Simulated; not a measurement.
The structure in question:

```cif
data_structure
_symmetry_space_group_name_H-M 'P 1'
_symmetry_Int_Tables_number 1
_cell_length_a 2.4722
_cell_length_b 6.7896
_cell_length_c 2.4234
_cell_angle_alpha 90.000
_cell_angle_beta 118.318
_cell_angle_gamma 90.000
_cell_volume 35.81
loop_
_atom_site_label
_atom_site_type_symbol
_atom_site_fract_x
_atom_site_fract_y
_atom_site_fract_z
_atom_site_occupancy
B1 B 0.00094 0.00000 0.02437 1
N1 N 0.33236 0.00000 0.64223 1
B2 B 0.50094 0.50000 0.02437 1
N2 N 0.83236 0.50000 0.64223 1
```

Q: What crystal do these data define?

A: Composition: BN. The atoms follow space group Cm (No. 8); the Bravais lattice is base-centred monoclinic. Content of the cell: 2 B, 2 N (Z = 2). The polyhedra are BN3 triangles; they share corners. Each B atom is coordinated by three N in a distorted trigonal planar arrangement at 1.32 to 1.50 Å. N bonds to three B in a distorted trigonal planar arrangement at 1.32 to 1.50 Å. The contacts within bonding distance build BN layers parallel to (010).

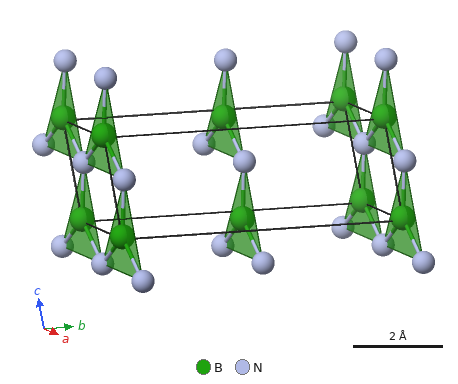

A polyhedral rendering, viewed slightly off an axis. The frame is the conventional unit cell; atoms at its boundary are shown with their periodic copies. Some neighbours outside the box are added.

It goes back to a structure listed in the Materials Project. The cell was then strained or its atoms displaced on purpose. It went into a calculation with the program.

At this level of theory the cell isn't at rest (compressed, at 19 GPa and force components up to 5.6 eV/Å), so its distances can differ from those at equilibrium, the more so the softer the solid.

The PBE single point behind this (2 atoms in its input) took 6.8 s on one thread (processor not recorded). The program was a development build.
